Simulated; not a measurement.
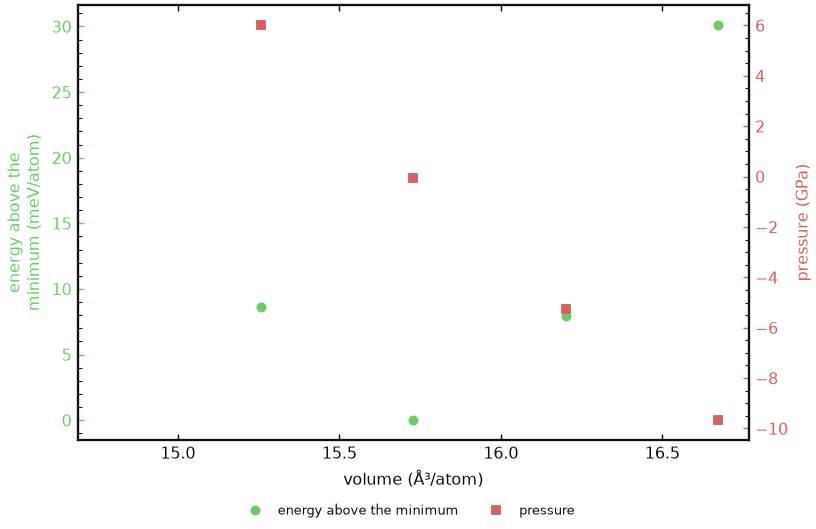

The plot gives the computed energy above the minimum and pressure against volume for Zr₂N, space group P4_2/mnm (No. 136).

The given structure:
```cif
data_structure
_symmetry_space_group_name_H-M 'P 1'
_symmetry_Int_Tables_number 1
_cell_length_a 5.3700
_cell_length_b 5.3700
_cell_length_c 3.2726
_cell_angle_alpha 90.000
_cell_angle_beta 90.000
_cell_angle_gamma 90.000
_cell_volume 94.37
loop_
_atom_site_label
_atom_site_type_symbol
_atom_site_fract_x
_atom_site_fract_y
_atom_site_fract_z
_atom_site_occupancy
Zr1 Zr 0.29625 0.29625 0.00000 1
Zr2 Zr 0.70375 0.70375 0.00000 1
Zr3 Zr 0.79625 0.20375 0.50000 1
Zr4 Zr 0.20375 0.79625 0.50000 1
N1 N 0.00000 0.00000 0.00000 1
N2 N 0.50000 0.50000 0.50000 1
```

Calculation: third-order Birch-Murnaghan fit to density functional energies at scaled volumes of the given relaxed cell, shape and atoms relaxed at each volume (as far as symmetry leaves them free); energies count from the fitted minimum; plane waves with PAW datasets, Γ-centred k mesh. Level: PBEsol, no spin polarisation.

| setting | value |
| --- | --- |
| wave cutoff | 420 eV |
| k mesh | 8×8×10 |
| occupations | Gaussian |
| smearing width | 0.1 eV |

The point at volume 14.785 Å³/atom is left out of the plot. What does the calculation give there?

```tsv
volume (Å³/atom)	energy above the minimum (meV/atom)	pressure (GPa)
14.785	36.4	13.05
```

Wall time of the runs with 6 atoms in the input, where recorded: PBEsol cell relaxation, 59 s on 2 threads of Arm Neoverse V1; PBEsol fixed-volume relaxation (4 runs), 64 to 90 s each on one thread of Arm Neoverse V2. This isn't a like-for-like benchmark. The hosts were shared, so the times are rough. The program was a development build.
